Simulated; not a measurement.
# K: one change and its effect

System: K (Pbcm, 4 atoms in the cell).
Method of run A: DFT PBEsol, scalar-relativistic, plane waves, PAW, no spin polarisation.

The structure was made by swapping elements on the sites of another compound; it need not be a known phase. Text and figures count atoms from 1; the logs count them from 0 in places.

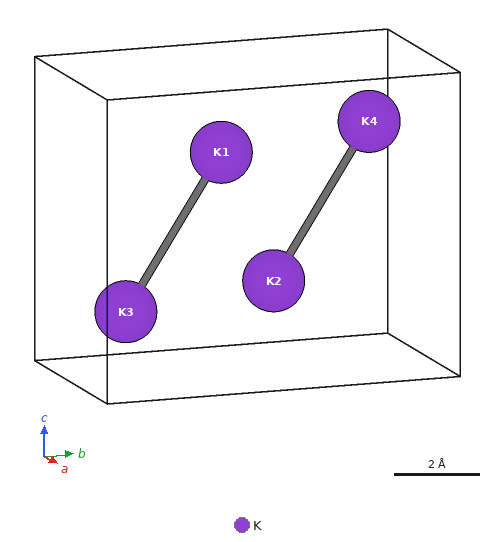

Fig. 1: The input geometry (ball-and-stick view of the cell of the calculation, seen slightly off an axis; atoms are numbered from 1 in the order of the input). Near neighbours in the crystal (not all of them lie inside the picture): K has 2 K at 4.41 Å.

## Input file, run A
```yaml
crystal:
  lattice:
    - [5.0780439348, 0.0, 0.0]
    - [0.0, 8.9133653164, 0.0]
    - [0.0, 0.0, 7.3925140293]
  atoms:
    - { symbol: K, position: [0.6974911242, 0.3851753606, 0.75] }
    - { symbol: K, position: [0.3025088758, 0.6148246394, 0.25] }
    - { symbol: K, position: [0.6974911242, 0.1148246394, 0.25] }
    - { symbol: K, position: [0.3025088758, 0.8851753606, 0.75] }
basis:
  ecutwfc: 420
kpoints:
  mp_grid: { grid: [8, 6, 6] }
hamiltonian:
  xc: pbesol
scf:
  occupations: { method: gaussian, width: 0.1 }
output:
  forces: true
  stress: true
  eigenvalues: true
```

Hardware: 1 thread of an x86-64 CPU, shared host.

## Output, shortened to warnings, some set-up lines, iterations and results (run A)
```
Basis set: ecut = 420 eV, 6541 PW (Γ), exchange–correlation on 72×120×100 points (8 copies of the dense FFT grid, shifted against one another)
Symmetry: 8 space group operations
k-points: 80 of 288
Initial density: superposition of atomic densities (neutral atoms: chi_scale 0, normalization atom), corrected by the library's trained network
[...]
SCF iter   1: F=—  HF=-6063.947211 eV  |F-HF|=—  |Δ(HF+E_count)|=         —  Δρ=1.08e-3  dr2=2.67e-3  ethr=1.77e-3  ⟨swp⟩=6.3  Hψ=8904  notcnv=0
SCF iter   2: F=—  HF=-6063.947373 eV  |F-HF|=—  |Δ(HF+E_count)|=   1.62e-4  Δρ=5.38e-4  dr2=8.67e-4  ethr=7.41e-6  ⟨swp⟩=2.8  Hψ=3886  notcnv=0
SCF iter   3: F=—  HF=-6063.947419 eV  |F-HF|=—  |Δ(HF+E_count)|=   4.61e-5  Δρ=1.11e-4  dr2=1.63e-4  ethr=2.41e-6  ⟨swp⟩=2.7  Hψ=3046  notcnv=0
SCF iter   4: F=—  HF=-6063.947418 eV  |F-HF|=—  |Δ(HF+E_count)|=   5.55e-7  Δρ=4.15e-5  dr2=1.29e-5  ethr=4.53e-7  ⟨swp⟩=1.0  Hψ=1760  notcnv=0
SCF iter   5: F=—  HF=-6063.947310 eV  |F-HF|=—  |Δ(HF+E_count)|=   1.08e-4  Δρ=8.51e-6  dr2=4.89e-7  ethr=3.59e-8  ⟨swp⟩=1.9  Hψ=2138  notcnv=0
SCF iter   6: F=-6063.947311 eV  HF=-6063.947311 eV  |F-HF|=1.47e-8  |Δ(HF+E_count)|=   1.46e-7  Δρ=3.08e-6  dr2=4.66e-8  ethr=2.78e-10  ⟨swp⟩=6.6  Hψ=7850  notcnv=0
SCF 1 converged in 6 iterations: F = -6063.947311 eV  dr2 = 4.66e-8
SCF converged after 6 iterations
Free energy (F): -6063.947311 eV
Harris-Foulkes:  -6063.947311 eV  (|F-HF|=1.47e-8)
Internal energy: -6063.933417 eV  (E = F + TS)
E sigma→0 (E₀):  -6063.940364 eV
Entropy (-TS):   -0.013894 eV (-3.473 meV/atom)
Fermi energy:    1.254440 eV
--- Per-component energies (eV) ---
  E_band       = -590.883063
  E_kinetic    = 1006.528532
  E_local      = -3150.820245  (includes V_loc(G=0)·N_el)
  E_nonlocal   = 55.066107
  E_hartree    = 1130.726902
  E_xc         = -527.072425
  E_vxc        = -645.576538  (∫ρ·V_xc dr)
  E_paw        = -3047.149543  (= ΣΔE_a)
  E_vpaw       = -117.531761  (= ΣTr[D̂ρ^β])
  E_aug_tail   = -0.000013  (compensation charges beyond the density's cutoff)
  E_ewald      = -1531.644274
  E_core_change = 0.431541  (= ΣΔE_core)
  E_smearing   = -0.013894  (= −TS)
  E_closure    = 0.000000  (closes the sum)
  Σ components = -6063.947311   (vs F -6063.947311, Δ=0.00e0)
--- Forces (eV/Å), atoms counted from 1 ---
  atom   1  K      0.06616971     0.05397497     0.00000000
  atom   2  K     -0.06616971    -0.05397497     0.00000000
  atom   3  K      0.06616971    -0.05397497     0.00000000
  atom   4  K     -0.06616971     0.05397497     0.00000000
  max |Σ_I F_I| component: 1.39e-17 eV/Å
--- Stress (GPa, compression-positive) ---
       -0.644442       0.000000       0.000000
        0.000000      -0.382413       0.000000
        0.000000       0.000000      -0.070972
  P = ⅓ Tr σ = -0.3659 GPa (-3.659 kbar)
```

The input of run B differs as follows (lines with − go, lines with + come):
```diff
-  mp_grid: { grid: [8, 6, 6] }
+  mp_grid: { grid: [4, 2, 4] }
```

Predict how the results change.

The free energy of run B is 15.3 meV per atom higher, which measures how much it depends on this numerical setting. The number of SCF iterations is the same. The irreducible k-points go from 80 to 18.

## Output, shortened to warnings, some set-up lines, iterations and results (run B)
```
Basis set: ecut = 420 eV, 6541 PW (Γ), exchange–correlation on 72×120×100 points (8 copies of the dense FFT grid, shifted against one another)
Symmetry: 8 space group operations
k-points: 18 of 32
Initial density: superposition of atomic densities (neutral atoms: chi_scale 0, normalization atom), corrected by the library's trained network
[...]
SCF iter   1: F=—  HF=-6063.885828 eV  |F-HF|=—  |Δ(HF+E_count)|=         —  Δρ=1.08e-3  dr2=2.36e-3  ethr=1.77e-3  ⟨swp⟩=6.3  Hψ=1951  notcnv=0
SCF iter   2: F=—  HF=-6063.886171 eV  |F-HF|=—  |Δ(HF+E_count)|=   3.43e-4  Δρ=5.37e-4  dr2=6.91e-4  ethr=6.54e-6  ⟨swp⟩=2.8  Hψ=870  notcnv=0
SCF iter   3: F=—  HF=-6063.886222 eV  |F-HF|=—  |Δ(HF+E_count)|=   5.05e-5  Δρ=9.12e-5  dr2=8.84e-5  ethr=1.92e-6  ⟨swp⟩=2.4  Hψ=656  notcnv=0
SCF iter   4: F=—  HF=-6063.886121 eV  |F-HF|=—  |Δ(HF+E_count)|=   1.01e-4  Δρ=3.55e-5  dr2=1.22e-5  ethr=2.46e-7  ⟨swp⟩=1.4  Hψ=481  notcnv=0
SCF iter   5: F=—  HF=-6063.886123 eV  |F-HF|=—  |Δ(HF+E_count)|=   2.27e-6  Δρ=1.20e-5  dr2=6.90e-7  ethr=3.40e-8  ⟨swp⟩=2.8  Hψ=660  notcnv=0
SCF iter   6: F=-6063.886124 eV  HF=-6063.886124 eV  |F-HF|=2.25e-8  |Δ(HF+E_count)|=   1.13e-7  Δρ=3.49e-6  dr2=9.52e-8  ethr=2.78e-10  ⟨swp⟩=6.6  Hψ=1837  notcnv=0
SCF 1 converged in 6 iterations: F = -6063.886124 eV  dr2 = 9.52e-8
SCF converged after 6 iterations
Free energy (F): -6063.886124 eV
Harris-Foulkes:  -6063.886124 eV  (|F-HF|=2.25e-8)
Internal energy: -6063.858631 eV  (E = F + TS)
E sigma→0 (E₀):  -6063.872377 eV
Entropy (-TS):   -0.027493 eV (-6.873 meV/atom)
Fermi energy:    1.321982 eV
--- Per-component energies (eV) ---
  E_band       = -590.576333
  E_kinetic    = 1006.621232
  E_local      = -3151.093259  (includes V_loc(G=0)·N_el)
  E_nonlocal   = 55.091487
  E_hartree    = 1130.971749
  E_xc         = -527.081807
  E_vxc        = -645.590883  (∫ρ·V_xc dr)
  E_paw        = -3047.155287  (= ΣΔE_a)
  E_vpaw       = -117.541673  (= ΣTr[D̂ρ^β])
  E_aug_tail   = -0.000013  (compensation charges beyond the density's cutoff)
  E_ewald      = -1531.644274
  E_core_change = 0.431541  (= ΣΔE_core)
  E_smearing   = -0.027493  (= −TS)
  E_closure    = 0.000000  (closes the sum)
  Σ components = -6063.886124   (vs F -6063.886124, Δ=0.00e0)
--- Forces (eV/Å), atoms counted from 1 ---
  atom   1  K      0.06454678     0.05337978     0.00000000
  atom   2  K     -0.06454678    -0.05337978     0.00000000
  atom   3  K      0.06454678    -0.05337978     0.00000000
  atom   4  K     -0.06454678     0.05337978     0.00000000
  max |Σ_I F_I| component: 1.39e-17 eV/Å
--- Stress (GPa, compression-positive) ---
       -0.532314       0.000000       0.000000
        0.000000      -0.567640       0.000000
        0.000000       0.000000       0.081697
  P = ⅓ Tr σ = -0.3394 GPa (-3.394 kbar)
```

## The two runs side by side

```tsv
quantity	run A	run B
outcome	converged	converged
free energy per atom (eV)	−1515.9868	−1515.9715
energy per atom, smearing taken to zero (eV)	−1515.9851	−1515.9681
gap on the mesh (eV)	0.00	0.00
pressure (GPa)	−0.37	−0.34
largest force (eV/Å)	0.085	0.084
SCF iterations	6	6
irreducible k-points	80	18
plane waves at Γ	6541	6541
wall time (shared host)	16 s	4.1 s
```
